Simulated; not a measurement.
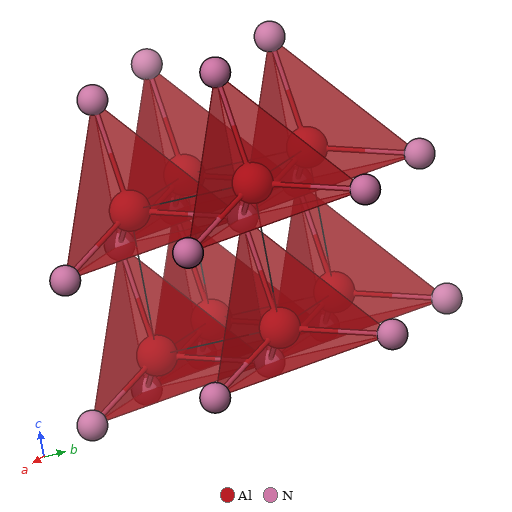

System: AlN, space group F-43m (No. 216). The picture shows the cell.

Structure:
```yaml
crystal:
  lattice:
    - [0.00000, 2.20159, 2.20159]
    - [2.20159, 0.00000, 2.20159]
    - [2.20159, 2.20159, 0.00000]
  atoms:
    - { symbol: Al, position: [0.00000, 0.00000, 0.00000] }
    - { symbol: N, position: [0.75000, 0.75000, 0.75000] }
```

Computed with an electronic-structure code: homogeneous strain of a crystal along one Voigt pattern with engineering shear, fractional coordinates fixed, by plane-wave density functional theory with PAW datasets, free energies less that of the undisturbed cell, pressure positive in compression; scalar-relativistic. Level: PBE, no spin polarisation.

- wave cutoff: 420 eV
- k mesh: 10×10×10
- occupations: Gaussian
- smearing width: 0.05 eV
- k shift: (0, 0, 0) (mesh steps)
- start: relaxed
- strain pattern: (0, 0, 0, 1, 0, 0) (xx yy zz yz xz xy with engineering shear)

The points at strain −0.015, −0.005, 0.01 and 0.02 follow from computed ones by symmetry.

Predict the energy change, tensile stress summed over the strain pattern and pressure against strain. The strain takes the values −0.0200, −0.0150, −0.0100, −0.0050, 0.0000, 0.0025, 0.0050, 0.0075, 0.0100, 0.0125, 0.0150, 0.0175, 0.0200.

The energy change is 2.86 meV/atom at strain −0.0200 and 2.86 meV/atom at 0.0200; the lowest computed point is at strain 0.0000 (0.00 meV/atom), in a single well. The tensile stress summed over the strain pattern rises from −4.257 GPa at strain −0.0200 to 4.257 GPa at 0.0200, and changes sign near 0.0000. The pressure goes from 0.098 GPa at strain −0.0200 to 0.098 GPa at 0.0200, not monotonically, with a low of 0.003 GPa at 0.0000. The slope of stress against strain at the start, which at zero pressure is the clamped-ion constant C44, is 213 GPa.

```tsv
strain	energy change (meV/atom)	tensile stress summed over the strain pattern (GPa)	pressure (GPa)
-0.0200	2.86	-4.257	0.098
-0.0150	1.61	-3.193	0.056
-0.0100	0.73	-2.129	0.026
-0.0050	0.20	-1.065	0.008
0.0000	0.00	0.000	0.003
0.0025	0.05	0.533	0.004
0.0050	0.20	1.065	0.008
0.0075	0.42	1.597	0.015
0.0100	0.73	2.129	0.026
0.0125	1.13	2.661	0.039
0.0150	1.61	3.193	0.056
0.0175	2.19	3.724	0.076
0.0200	2.86	4.257	0.098
```

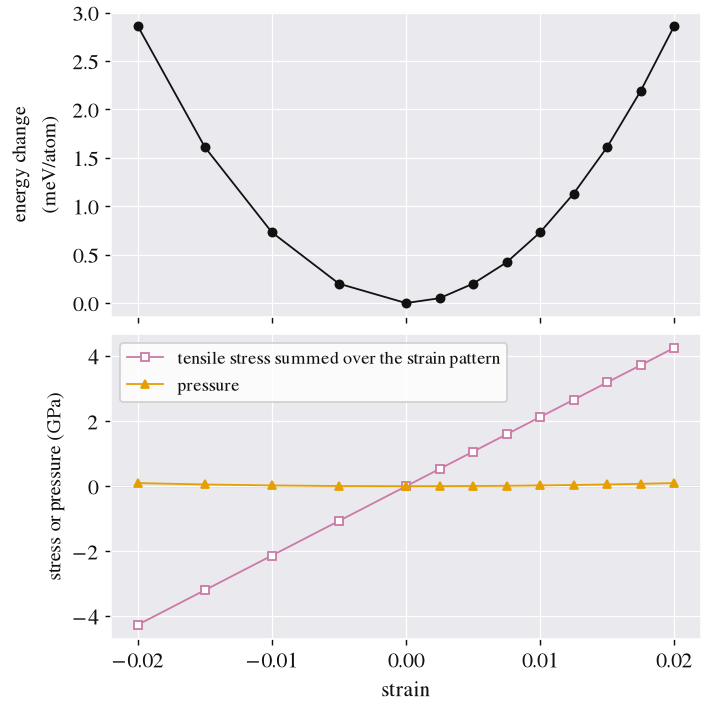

Time and hardware: 9 of the runs behind this (PBE single point; inputs of 2 atoms) needed 1.1 to 3.9 s of wall time each (median 3 s), on one thread of AMD EPYC 7R43 (Zen 3). Launch command: `dft run input.yaml --threads 1 --pin off --max-ram 2560MiB --backend cpu --events-out ev --progress --plain --runs-dir out`. The hosts were shared with other jobs. The program was a development build.
